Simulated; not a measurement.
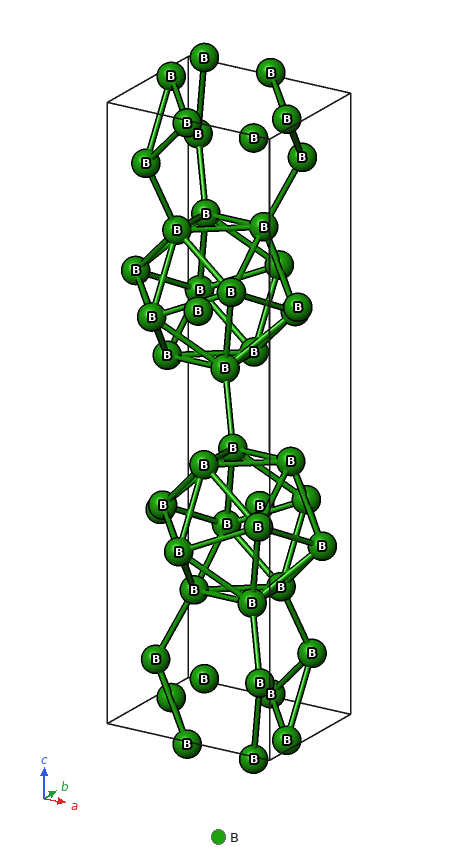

Ball-and-stick drawing of the structure, looking slightly off an axis. The edges of the conventional unit cell are marked.

Lattice: a = 4.92 Å, b = 4.92 Å, c = 12.58 Å, α = 90.00°, β = 90.00°, γ = 120.00°.

Counted as bonded: B–B up to 1.95 Å (cut-off distances).

The composition is B.

To which lattice type does it belong?

Rhombohedral (trigonal R) lattice; the crystal system is trigonal.

How far does the bonding extend?

The bonds build a three-dimensional framework.

It goes back to a structure as deposited in the Crystallography Open Database. Earlier steps of the study may have refined or changed the cell and positions. It went into a calculation with the program.

At this level of theory the cell isn't at rest (stretched, at -5 GPa), so its distances can differ from those at equilibrium, the more so the softer the solid.

Timing: the PBEsol single point behind this (12 atoms in its input) took 2.8 s of wall time on one thread (processor not recorded). The program was a development build.
